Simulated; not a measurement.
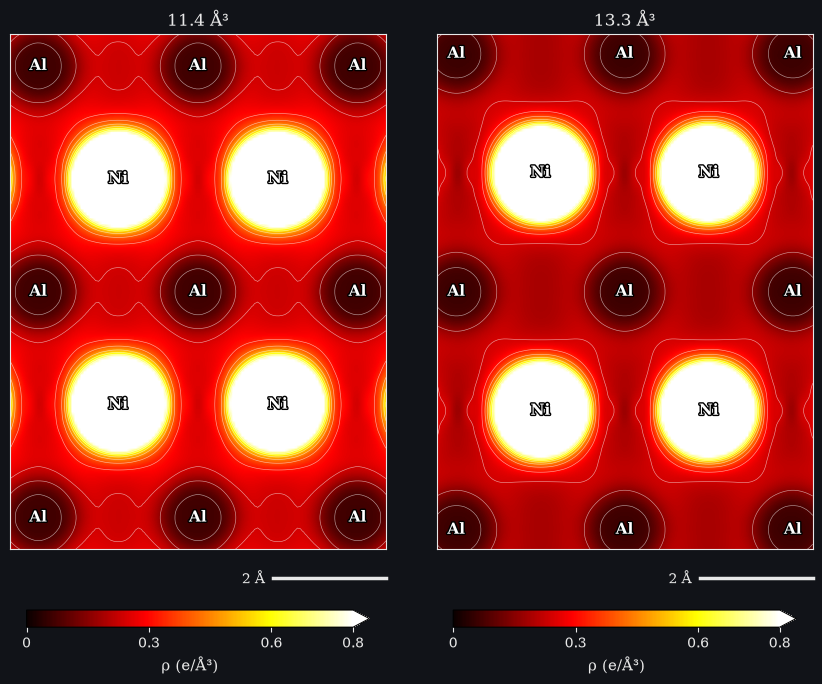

AlNi. The valence charge density (pseudo) of cells scaled evenly to different volumes (given per atom above each panel), on the (101) plane of each (indices in the axes of the cell below), at one length scale and on one colour scale.

Computed without spin polarisation.

Theory: DFT PBE, scalar-relativistic, plane waves, PAW.

The largest cell:

```yaml
crystal:
  lattice:
    - [2.98647, 0.00000, 0.00000]
    - [0.00000, 2.98647, 0.00000]
    - [0.00000, 0.00000, 2.98647]
  atoms:
    - { symbol: Al, position: [0.00000, 0.00000, 0.00000] }
    - { symbol: Ni, position: [0.50000, 0.50000, 0.50000] }
```

| volume (Å³/atom) | Al–Ni contact in the plane (Å) | ρ at its midpoint (e/Å³) | pressure (GPa) | 
| --- | --- | --- | --- |
| 11.38 | 2.454 | 0.319 | 11.3 | 
| 12.11 | 2.505 | ? | ? | 
| 13.32 | 2.586 | 0.260 | −12.3 | 

> Estimate the missing row, and compare with the calculation.

Over the known rows ln ρ falls by 1.55 per Å of Al–Ni distance (the line through the two), which gives 0.295 e/Å³ at 2.505 Å; the calculation gives 0.294 e/Å³. For the pressure, a straight line in volume between the neighbouring rows gives 2.4 GPa; the calculation gives 0.0, lower because pressure rises ever faster on compression.

Timing: 3 timed runs behind this (PBE single point; inputs of 2 atoms) took 3.4 to 23 s of wall time each, on one thread of Intel Xeon Platinum 8375C (Ice Lake). Launch command: `dft run input.yaml --threads 1 --pin off --max-ram 2560MiB --backend cpu --events-out ev --progress --plain --runs-dir out`. The hosts were shared, and the program was a development build.
